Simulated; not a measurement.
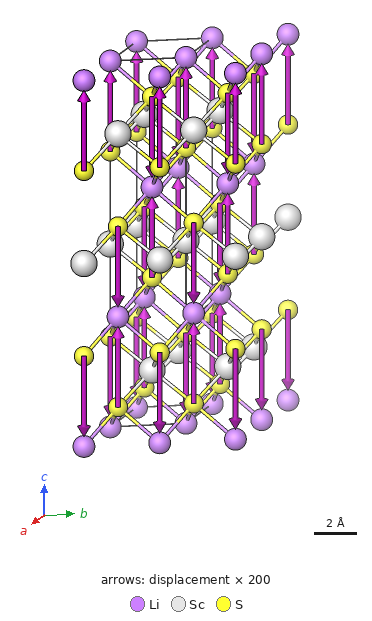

A relaxation of a crystal of LiScS2 (set up in R-3m). The starting structure is drawn; purple arrows show the displacements (the part carried along by the change of the cell is left out), magnified 200 times.

A ball-and-stick model of the conventional cell (3 times the calculation's cell), repeated 2 × 2 × 1 with one cell outlined, seen slightly off an axis. Lengths and directions refer to the drawn axes.

Case: volume × 1.03, shape and atoms relaxed.

The calculation used DFT PBE, scalar-relativistic, plane waves, PAW.

Input
```yaml
crystal:
  lattice:
    - [1.8654450218, 1.0770151855, 6.147674504]
    - [-1.8654450218, 1.0770151855, 6.147674504]
    - [0.0, -2.154030371, 6.147674504]
  atoms:
    - { symbol: Li, position: [0.0, 0.0, 0.0] }
    - { symbol: Sc, position: [0.5, 0.5, 0.5] }
    - { symbol: S, position: [0.7532250444, 0.7532250444, 0.7532250444] }
    - { symbol: S, position: [0.2467749556, 0.2467749556, 0.2467749556] }
basis:
  ecutwfc: 420
kpoints:
  mp_grid: { grid: [9, 9, 9] }
hamiltonian:
  xc: pbe
scf:
  occupations: { method: gaussian, width: 0.02 }
output:
  forces: true
  stress: true
  eigenvalues: true
relax:
  adjacent_minimum: "off"
  f_tol: 0.01
  max_steps: 30
  cell: { stress_tol: 0.1, fix: [volume] }
```

Launched with:
```bash
dft run input.yaml --threads 1 --pin off --max-ram 2560MiB --backend cpu --events-out ev --progress --plain --runs-dir out
```

Q: Describe the change and its energy.

A: The energy falls by 1.0 meV per atom in 2 accepted moves (3 points after the start). The largest force component goes from 0.18 to 0.0039 eV/Å. Pressure: −2.07 GPa at the start and −1.50 GPa at the end. The SCF was repeated once at an unchanged geometry on a basis and grid sized afresh for the cell, which shifted the energy by less than 0.05 meV per atom at most. The largest moves relative to the cell, 0.021 Å, are those of S3 and S4. S3 goes along +c. Li and Sc stay in place. The drawn cell changes at constant volume: a = b 3.731 → 3.722 Å (−0.2 %), c 18.443 → 18.533 Å (+0.5 %). Near-neighbour distances that change, for instance: Li1–S3 2.681 → 2.694 Å, Sc2–S3 2.612 → 2.600 Å. The space group stays R-3m (No. 166). The run took 16 s on 1 thread of Intel(R) Xeon(R) 6975P-C (Granite Rapids), with other jobs on the host, peak memory 0.53 GiB.
